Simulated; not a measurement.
**Run report: LiB₁₆P₁₆ (charge +1), geometry relaxation (part 2 of 2)**

The same run, continued: LiB₁₆P₁₆ (defect cell, 33 atoms in the cell, total charge +1); DFT PBE, scalar-relativistic, plane waves, PAW, no spin polarisation; cutoff 420 eV, 2×2×2 k-mesh, Gaussian smearing of 0.02 eV. The structure derives from a Materials Project entry. It belongs to a series of runs on one base structure; here: Li interstitial, charge +1, atoms relaxed.

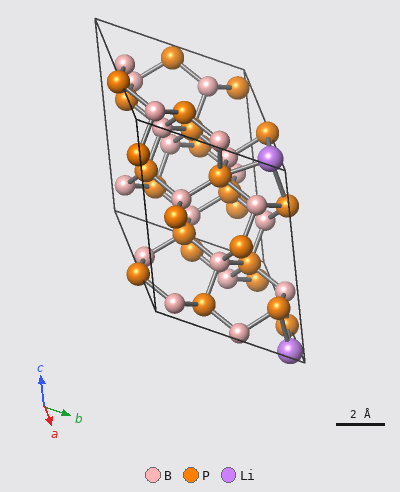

Figure 1. The geometry at step 3 of the log (ball-and-stick view of the cell of the calculation, seen at an oblique angle).

## Output, continued
```
  k-point 1: bands = ["-36.9130", "-5.8005", "-4.1851", "-4.1704", "-4.0984", "-4.0762", "-3.7993", "-3.0641", "-3.0378", "-2.7713", "-2.2758", "-2.2642", "-2.2228", "-2.1966", "-1.5964", "-1.4549", "-1.4530", "0.4801", "1.1023", "1.1935", "1.5895", "1.7466", "1.8459", "1.9237", "1.9597", "1.9821", "2.6752", "2.7433", "3.4245", "3.4589", "3.7037", "3.7145", "3.7308", "3.7604", "4.0187", "4.0352", "4.0859", "4.0988", "4.4639", "4.5140", "4.5210", "4.9281", "5.0500", "5.0845", "5.1038", "5.1580", "5.2009", "5.5143", "6.3091", "6.4956", "6.6353", "6.6551", "6.6780", "6.7643", "6.7941", "7.0478", "7.2975", "7.3304", "7.3716", "7.3721", "7.4079", "7.7324", "7.7395", "9.1456", "9.1517", "11.0877", "12.1529", "12.2053", "12.2786", "12.3101", "12.3650", "12.5031", "12.5382", "12.6825", "12.7088", "12.8703", "13.0791", "13.1789", "13.1802", "13.2667", "13.3300", "13.3749", "13.4002", "13.4021", "13.6831", "13.7637", "13.8472", "13.9189", "14.6406", "14.6788", "14.7502", "14.7704", "14.7964", "14.8230", "14.8941", "15.0613", "15.4301", "15.4304"]
  k-point 2: bands = ["-36.9130", "-5.6398", "-4.6118", "-4.5548", "-4.2300", "-3.7850", "-3.2361", "-3.2028", "-2.8310", "-2.7933", "-2.6862", "-2.5008", "-1.9253", "-1.9053", "-1.3667", "-1.3174", "-1.1380", "0.7024", "0.9030", "0.9298", "1.1001", "1.1925", "1.3568", "1.8699", "1.8943", "2.3331", "2.3623", "2.6380", "2.6836", "2.8462", "3.1057", "3.7973", "3.9161", "4.1896", "4.2579", "4.3376", "4.4586", "4.5046", "4.5822", "5.2145", "5.2535", "5.2912", "5.3791", "5.4012", "5.7690", "5.8472", "5.8775", "6.2259", "6.2479", "6.3009", "6.3275", "6.3770", "6.4066", "6.4227", "6.5645", "6.6154", "6.6606", "6.7452", "6.8724", "7.4467", "7.4608", "7.6218", "7.7662", "8.5892", "8.8030", "11.4557", "11.5695", "12.0779", "12.1288", "12.1598", "12.2849", "12.4430", "12.5157", "12.5814", "12.6737", "12.7576", "12.9873", "13.0544", "13.1297", "13.2681", "13.3433", "13.6294", "13.6840", "13.7316", "13.7598", "13.8653", "14.1647", "14.2949", "14.3159", "14.4168", "14.4513", "14.7148", "14.7893", "14.9710", "15.1412", "15.2824", "15.4404", "15.5071"]
  k-point 3: bands = ["-36.9130", "-5.6398", "-4.6118", "-4.5548", "-4.2300", "-3.7850", "-3.2361", "-3.2028", "-2.8310", "-2.7933", "-2.6862", "-2.5008", "-1.9253", "-1.9053", "-1.3666", "-1.3174", "-1.1380", "0.7024", "0.9030", "0.9298", "1.1001", "1.1925", "1.3568", "1.8699", "1.8943", "2.3330", "2.3623", "2.6381", "2.6836", "2.8462", "3.1057", "3.7973", "3.9161", "4.1896", "4.2579", "4.3376", "4.4587", "4.5046", "4.5822", "5.2145", "5.2535", "5.2912", "5.3791", "5.4013", "5.7690", "5.8472", "5.8775", "6.2259", "6.2479", "6.3009", "6.3275", "6.3770", "6.4067", "6.4227", "6.5644", "6.6154", "6.6606", "6.7452", "6.8724", "7.4467", "7.4607", "7.6219", "7.7662", "8.5892", "8.8029", "11.4557", "11.5695", "12.0779", "12.1288", "12.1599", "12.2848", "12.4430", "12.5157", "12.5815", "12.6737", "12.7576", "12.9874", "13.0544", "13.1297", "13.2681", "13.3433", "13.6294", "13.6839", "13.7316", "13.7598", "13.8653", "14.1647", "14.2949", "14.3160", "14.4167", "14.4513", "14.7148", "14.7893", "14.9711", "15.1412", "15.2823", "15.4404", "15.5071"]
--- Relaxed structure (5 steps of the walk, 5 accepted, 0 SCFs on fresh bases) ---
  F+E_penalty+E_count = -14812.44577488 eV   max|allowed force component| = 1.050e-2 eV/Å
  atoms:
    - { symbol: B, position: [0.16958727436975388, 0.8325009417690186, 0.5046890740188448] }
    - { symbol: B, position: [0.6643264061312001, 0.3272401063208869, 0.4941673233428935] }
    - { symbol: B, position: [0.29197325342768904, 0.4592067026360196, 0.24969710622895924] }
    - { symbol: B, position: [0.7913337178640063, 0.9577382976489358, 0.2497219769457801] }
    - { symbol: B, position: [0.41203853813029434, 0.0859392714455387, -0.000570937137541333] }
    - { symbol: B, position: [0.9171185310798762, 0.5826870734778627, -0.0005721788652189863] }
    - { symbol: B, position: [0.04170506933566806, 0.2089345881962851, 0.7491516050899543] }
    - { symbol: B, position: [0.5410332723160369, 0.7074380793297881, 0.7491249461649658] }
    - { symbol: B, position: [0.5819613131181924, 0.9148794547404253, 0.49798486227892835] }
    - { symbol: B, position: [0.08340539820809827, 0.41632554117304854, 0.5008749629400362] }
    - { symbol: B, position: [0.708020693616841, 0.5412998259793177, 0.2495067388040399] }
    - { symbol: B, position: [0.21320574153036725, 0.0428711873191814, 0.2548565017803455] }
    - { symbol: B, position: [0.830728852779363, 0.17129821723278432, -0.000572230524553824] }
    - { symbol: B, position: [0.3341004289929887, 0.6646932727759771, 0.9994277299558758] }
    - { symbol: B, position: [0.4579460723837748, 0.29122457328196966, 0.7493549268392252] }
    - { symbol: B, position: [0.9577813038723204, 0.7874443469812812, 0.744001902395105] }
    - { symbol: P, position: [0.9793010902793047, 0.6437278939767139, 0.49790162472088817] }
    - { symbol: P, position: [0.48083073098828016, 0.14525563387530338, 0.5009601393215476] }
    - { symbol: P, position: [0.10681021870409221, 0.2759941219469587, 0.25350419409120656] }
    - { symbol: P, position: [0.6042888744843015, 0.7701411161701857, 0.2492448487960945] }
    - { symbol: P, position: [0.23243200534853392, 0.8941530241731774, -0.0005701622679504526] }
    - { symbol: P, position: [0.7280161492334924, 0.3980700850810626, -0.0005699805664229618] }
    - { symbol: P, position: [0.852737088141762, 0.02192143853730627, 0.7453467743371618] }
    - { symbol: P, position: [0.35447083435200066, 0.5203227707098798, 0.7496089791336591] }
    - { symbol: P, position: [0.39708781006381155, 0.7289572269081626, 0.5000869611187994] }
    - { symbol: P, position: [0.8964275688369014, 0.22829762439961593, 0.49876404491719595] }
    - { symbol: P, position: [0.5202982427296259, 0.35510881211958556, 0.24932822669160656] }
    - { symbol: P, position: [0.024401001646953635, 0.8518815408281155, 0.2574564452375185] }
    - { symbol: P, position: [0.6374854120594393, 0.9813275455318649, -0.0005743723374852239] }
    - { symbol: P, position: [0.14635506910484702, 0.47906756373799914, 0.9994251981792465] }
    - { symbol: P, position: [0.2704014505549954, 0.10520837079050907, 0.7495285281650591] }
    - { symbol: P, position: [0.7663734875144312, 0.5938576531252386, 0.7414052301259852] }
    - { symbol: Li, position: [0.921350165500756, 0.9214891496799994, -0.0005761145217482063] }
```

## Trajectory as extended XYZ (Å, eV, eV/Å), 5 frames, from step=1 to step=5
```
33
Lattice="-4.7996 2.7711 -5.3056 4.7996 -2.7711 -5.3056 -3.1997 -5.5421 5.3056" Properties=species:S:1:pos:R:3:forces:R:3 step=1 energy=-14812.08022
B     1.5999   -4.6184   -2.6508   -0.0937  -0.1075  -0.0067
B    -3.1997   -1.8474   -2.6508    0.0543   0.1174  -0.0293
B     0.0000   -1.8474   -2.6508    0.0131   0.0743   0.0033
B     0.0000   -1.8474   -7.9564    0.0249  -0.0544  -0.0174
B    -1.5999    0.9237   -2.6508    0.1638  -0.0653  -0.0271
B    -1.5999    0.9237   -7.9564   -0.0814   0.0147  -0.0374
B    -1.5999   -4.6184    2.6548   -0.0831  -0.0464  -0.0050
B    -1.5999   -4.6184   -2.6508    0.0875  -0.0085  -0.0424
B     0.0000   -3.6947   -5.3036   -0.0044   0.0371   0.0584
B     0.0000   -3.6947    0.0020   -0.0283  -0.0235   0.0462
B    -1.5999   -0.9237   -5.3036   -0.0113  -0.0042   0.0330
B    -1.5999   -0.9237    0.0020   -0.3919  -0.2527  -0.2429
B    -3.1997    1.8474   -5.3036    0.4109  -0.2914  -0.2928
B    -1.5999   -6.4658    0.0020    0.0038   0.0084   0.0736
B    -3.1997   -3.6947    0.0020    0.0034   0.0093   0.0292
B    -3.1997   -3.6947   -5.3036   -0.0256   1.1987  -0.5956
P    -3.1997   -1.8474   -5.9708    0.0574   0.0723  -0.0125
P    -3.1997   -1.8474   -0.6652   -0.0489  -0.0804  -0.0167
P     0.0000   -1.8474   -0.6652    0.0201  -0.5219  -0.3710
P     0.0000   -1.8474   -5.9708    0.0057   0.0669  -0.0076
P     3.1997   -1.8474   -5.9708   -0.6559   0.3250  -0.5151
P    -1.5999    0.9237   -5.9708    0.1034  -0.0280   0.0121
P    -6.3995   -1.8474   -0.6652    0.7078   0.3325  -0.5840
P    -1.5999   -4.6184   -0.6652   -0.0766  -0.0318   0.0065
P     0.0000   -3.6947   -3.3180    0.0202   0.0555  -0.0108
P    -4.7996   -0.9237   -3.3180   -0.0371  -0.0275   0.0003
P    -1.5999   -0.9237   -3.3180    0.0151  -0.0212  -0.0369
P     3.1997   -3.6947   -3.3180   -0.9465  -0.6339   0.7725
P     1.5999   -0.9237   -8.6236    0.9716  -0.6786   0.8603
P    -1.5999   -6.4658    1.9876   -0.0425   0.0264  -0.0469
P    -3.1997   -3.6947    1.9876    0.0275   0.0059  -0.0382
P    -3.1997   -3.6947   -3.3180   -0.0291   2.0060   1.3710
Li    0.0180    0.1291   -9.7662   -0.1343  -1.4729  -0.3303
33
Lattice="-4.7996 2.7711 -5.3056 4.7996 -2.7711 -5.3056 -3.1997 -5.5421 5.3056" Properties=species:S:1:pos:R:3:forces:R:3 step=2 energy=-14812.36168
B     1.5603   -4.6415   -2.6415    0.1401   0.0708  -0.0176
B    -3.1973   -1.7996   -2.6415    0.0065  -0.1629  -0.0176
B     0.0074   -1.8489   -2.6537   -0.0327  -0.0158   0.0028
B    -0.0010   -1.8407   -7.9616   -0.0269  -0.1487   0.0616
B    -1.5598    0.9027   -2.6433   -0.0575   0.0243  -0.0383
B    -1.5967    0.9194   -7.9688   -0.1248   0.0810   0.0778
B    -1.5964   -4.6240    2.6493    0.0070   0.0210   0.0146
B    -1.6097   -4.6261   -2.6614    0.1378   0.1136   0.0872
B     0.0007   -3.6809   -5.3012   -0.0058  -0.0551   0.0020
B    -0.0123   -3.7006    0.0035    0.0573   0.0445  -0.0050
B    -1.5964   -0.9199   -5.3085   -0.0015   0.0211  -0.0224
B    -1.6127   -0.9338    0.0061   -0.2749  -0.1494  -0.1460
B    -3.1821    1.8366   -5.3061    0.2823  -0.1882  -0.1878
B    -1.6056   -6.4605    0.0019   -0.0227   0.0053  -0.0244
B    -3.1980   -3.6939   -0.0043   -0.0240  -0.0110  -0.0249
B    -3.1975   -3.6685   -5.3044   -0.0242   0.7038  -0.3290
P    -3.2033   -1.8296   -5.9688   -0.0467  -0.1809   0.0093
P    -3.2108   -1.8463   -0.6622    0.1045   0.1066   0.0034
P     0.0010   -1.8619   -0.6722   -0.0174  -0.1848  -0.1262
P     0.0002   -1.8391   -5.9777   -0.0023  -0.0590   0.0603
P     3.1892   -1.8404   -5.9716   -0.2148   0.1338  -0.2188
P    -1.5866    0.9199   -5.9841   -0.0783   0.0432   0.0985
P    -6.3840   -1.8392   -0.6753    0.2773   0.1802  -0.2225
P    -1.6073   -4.6209   -0.6759    0.0491   0.0222   0.0808
P    -0.0142   -3.6931   -3.3197    0.0502  -0.0290  -0.0198
P    -4.8080   -0.9141   -3.3202    0.0391  -0.0239  -0.0048
P    -1.5836   -0.9273   -3.3273   -0.0589   0.0402   0.0883
P     3.1543   -3.7247   -3.2925   -0.1116  -0.0286   0.1383
P     1.6436   -0.9560   -8.6010    0.1713  -0.0890   0.1680
P    -1.5973   -6.4678    1.9826   -0.0125   0.0002   0.0049
P    -3.1879   -3.7032    1.9768   -0.0732   0.0219   0.1020
P    -3.2020   -3.6382   -3.2920   -0.0181   0.6344   0.4664
Li    0.0155    0.1017   -9.7509   -0.0938  -0.9421  -0.0615
33
Lattice="-4.7996 2.7711 -5.3056 4.7996 -2.7711 -5.3056 -3.1997 -5.5421 5.3056" Properties=species:S:1:pos:R:3:forces:R:3 step=3 energy=-14812.43438
B     1.5727   -4.6310   -2.6396   -0.1220  -0.0604   0.0453
B    -3.1981   -1.8128   -2.6400   -0.0099   0.1663   0.0541
B     0.0025   -1.8473   -2.6594    0.0211  -0.0215  -0.0364
B    -0.0015   -1.8491   -7.9547    0.0252   0.0724   0.0265
B    -1.5653    0.9084   -2.6450    0.0134  -0.0118   0.0346
B    -1.6057    0.9299   -7.9605    0.0488   0.0000   0.0415
B    -1.5957   -4.6165    2.6480    0.0313   0.0046  -0.0527
B    -1.5961   -4.6130   -2.6493   -0.0574  -0.0268   0.0228
B     0.0019   -3.6847   -5.2984    0.0629   0.0598  -0.0095
B    -0.0039   -3.6943    0.0070   -0.0282  -0.0872  -0.0055
B    -1.5962   -0.9173   -5.3053   -0.0488  -0.0481   0.0449
B    -1.6412   -0.9439   -0.0126    0.2732   0.1416   0.1844
B    -3.1568    1.8255   -5.3276   -0.2351   0.1613   0.1971
B    -1.6103   -6.4553    0.0030    0.0015  -0.0029   0.0173
B    -3.1981   -3.6921    0.0004    0.0064   0.0600   0.0524
B    -3.1989   -3.6401   -5.3190    0.0277  -0.3242   0.1933
P    -3.2039   -1.8330   -5.9670    0.0252   0.2589  -0.0982
P    -3.2087   -1.8422   -0.6608   -0.2209  -0.1666  -0.1143
P     0.0010   -1.8738   -0.6867   -0.0099  -0.0013  -0.0152
P    -0.0012   -1.8399   -5.9687   -0.0031  -0.0341  -0.0054
P     3.1794   -1.8300   -5.9789   -0.0534   0.0243  -0.0634
P    -1.5851    0.9212   -5.9745    0.1549  -0.1017  -0.1263
P    -6.3720   -1.8282   -0.6853   -0.0173  -0.0085  -0.0237
P    -1.6037   -4.6146   -0.6631    0.0451   0.0211  -0.0099
P    -0.0092   -3.6930   -3.3212    0.0746   0.0371   0.0185
P    -4.8028   -0.9122   -3.3204    0.0087  -0.0808   0.0049
P    -1.5899   -0.9231   -3.3199   -0.0285  -0.0261  -0.0433
P     3.1488   -3.7187   -3.2795    0.0230  -0.0109  -0.1081
P     1.6505   -0.9495   -8.5901    0.0045  -0.0158  -0.0745
P    -1.6002   -6.4627    1.9841   -0.0422   0.0311  -0.0009
P    -3.1910   -3.6966    1.9863    0.0055   0.0201  -0.0475
P    -3.2006   -3.6327   -3.2811    0.0074  -0.0371  -0.0891
Li    0.0007    0.0020   -9.7878    0.0165   0.0082  -0.0143
33
Lattice="-4.7996 2.7711 -5.3056 4.7996 -2.7711 -5.3056 -3.1997 -5.5421 5.3056" Properties=species:S:1:pos:R:3:forces:R:3 step=4 energy=-14812.44516
B     1.5675   -4.6336   -2.6388   -0.0025  -0.0030   0.0001
B    -3.1991   -1.8054   -2.6389    0.0015   0.0029  -0.0004
B     0.0034   -1.8469   -2.6599    0.0035  -0.0019  -0.0001
B    -0.0005   -1.8464   -7.9546    0.0048   0.0225  -0.0060
B    -1.5635    0.9070   -2.6447   -0.0015   0.0009  -0.0021
B    -1.6044    0.9306   -7.9591    0.0251  -0.0140  -0.0171
B    -1.5949   -4.6151    2.6458    0.0039  -0.0023  -0.0006
B    -1.5971   -4.6119   -2.6489   -0.0171  -0.0147  -0.0064
B     0.0046   -3.6821   -5.2990   -0.0003   0.0006  -0.0020
B    -0.0049   -3.6988    0.0066   -0.0006  -0.0006  -0.0021
B    -1.5981   -0.9210   -5.3037   -0.0044  -0.0001  -0.0073
B    -1.6333   -0.9405   -0.0049   -0.0316  -0.0138  -0.0342
B    -3.1627    1.8304   -5.3179    0.0250  -0.0177  -0.0277
B    -1.6118   -6.4547    0.0041    0.0010  -0.0005  -0.0021
B    -3.1975   -3.6913    0.0019   -0.0026   0.0036  -0.0077
B    -3.1981   -3.6514   -5.3103   -0.0065   0.0376  -0.0358
P    -3.2037   -1.8286   -5.9694    0.0045  -0.0231   0.0073
P    -3.2144   -1.8470   -0.6638    0.0197   0.0064   0.0064
P     0.0004   -1.8744   -0.6852    0.0076   0.0044  -0.0024
P    -0.0015   -1.8408   -5.9697    0.0012  -0.0054   0.0038
P     3.1767   -1.8298   -5.9802    0.0062  -0.0040   0.0064
P    -1.5804    0.9167   -5.9773   -0.0289   0.0171   0.0138
P    -6.3724   -1.8280   -0.6851    0.0045  -0.0065  -0.0053
P    -1.6026   -4.6140   -0.6641    0.0058   0.0014   0.0043
P    -0.0066   -3.6907   -3.3210   -0.0026  -0.0006   0.0053
P    -4.8027   -0.9135   -3.3210   -0.0013   0.0013   0.0058
P    -1.5907   -0.9240   -3.3213   -0.0052  -0.0016   0.0034
P     3.1483   -3.7196   -3.2840    0.0188   0.0140   0.0153
P     1.6520   -0.9493   -8.5921   -0.0219   0.0104   0.0059
P    -1.6013   -6.4607    1.9852   -0.0019   0.0010  -0.0040
P    -3.1911   -3.6962    1.9843   -0.0016   0.0057   0.0044
P    -3.2001   -3.6316   -3.2841   -0.0047  -0.0227   0.0169
Li    0.0023    0.0022   -9.7961    0.0023   0.0022   0.0644
33
Lattice="-4.7996 2.7711 -5.3056 4.7996 -2.7711 -5.3056 -3.1997 -5.5421 5.3056" Properties=species:S:1:pos:R:3:forces:R:3 step=5 energy=-14812.44578
B     1.5669   -4.6340   -2.6390    0.0007   0.0001   0.0056
B    -3.1991   -1.8046   -2.6390    0.0002  -0.0011   0.0056
B     0.0037   -1.8473   -2.6607   -0.0007   0.0021   0.0010
B    -0.0004   -1.8451   -7.9550   -0.0010  -0.0016   0.0034
B    -1.5633    0.9068   -2.6451    0.0003  -0.0001   0.0035
B    -1.6033    0.9299   -7.9604   -0.0022   0.0010   0.0047
B    -1.5945   -4.6153    2.6449   -0.0021  -0.0008   0.0009
B    -1.5983   -4.6129   -2.6493    0.0007   0.0010   0.0032
B     0.0045   -3.6824   -5.2995    0.0015   0.0003  -0.0002
B    -0.0048   -3.6984    0.0061    0.0008  -0.0008  -0.0003
B    -1.5986   -0.9208   -5.3046    0.0007  -0.0002   0.0005
B    -1.6330   -0.9404   -0.0065   -0.0028  -0.0035   0.0001
B    -3.1632    1.8305   -5.3194    0.0040  -0.0020  -0.0029
B    -1.6112   -6.4550    0.0034   -0.0006   0.0004   0.0007
B    -3.1979   -3.6910    0.0010    0.0007  -0.0003   0.0007
B    -3.1982   -3.6513   -5.3121    0.0019   0.0039   0.0002
P    -3.2038   -1.8295   -5.9695   -0.0014  -0.0017   0.0005
P    -3.2136   -1.8465   -0.6639    0.0012   0.0023   0.0004
P     0.0009   -1.8738   -0.6860   -0.0007   0.0062   0.0095
P    -0.0015   -1.8409   -5.9698    0.0010   0.0007   0.0007
P     3.1778   -1.8305   -5.9803    0.0007  -0.0004   0.0038
P    -1.5818    0.9175   -5.9776   -0.0023   0.0013   0.0016
P    -6.3725   -1.8286   -0.6861   -0.0064  -0.0030   0.0104
P    -1.6025   -4.6140   -0.6642   -0.0003  -0.0015   0.0008
P    -0.0073   -3.6912   -3.3211   -0.0019  -0.0009  -0.0040
P    -4.8027   -0.9128   -3.3211   -0.0001   0.0021  -0.0038
P    -1.5906   -0.9241   -3.3217   -0.0007  -0.0009  -0.0046
P     3.1478   -3.7199   -3.2833   -0.0004  -0.0012  -0.0077
P     1.6521   -0.9496   -8.5918    0.0041  -0.0022  -0.0043
P    -1.6010   -6.4609    1.9843    0.0044  -0.0025  -0.0073
P    -3.1912   -3.6962    1.9839    0.0005   0.0010  -0.0045
P    -3.2003   -3.6309   -3.2833    0.0010   0.0022  -0.0076
Li    0.0025    0.0028   -9.7805   -0.0008   0.0002  -0.0105
```

## Summary

```json
{"quantity": "outcome", "value": "converged"}
{"quantity": "electrons treated", "value": "130"}
{"quantity": "free energy", "value": "−14812.4458 eV"}
{"quantity": "Fermi energy", "value": "10.101 eV"}
{"quantity": "gap on the k-point mesh", "value": "1.90 eV"}
{"quantity": "final volume", "value": "376.35 Å³"}
{"quantity": "largest force (length of the vector) at the end", "value": "0.013 eV/Å"}
{"quantity": "hardware", "value": "4 threads of Intel Xeon @ 2.70GHz, 189 GiB of memory available, shared host"}
{"quantity": "wall time", "value": "24 s (CPU time 86 s)"}
{"quantity": "peak memory", "value": "1 GiB"}
```

The cell is charged and computed with a neutralising background, so its energy and pressure depend on the cell and aren't those of a real crystal.
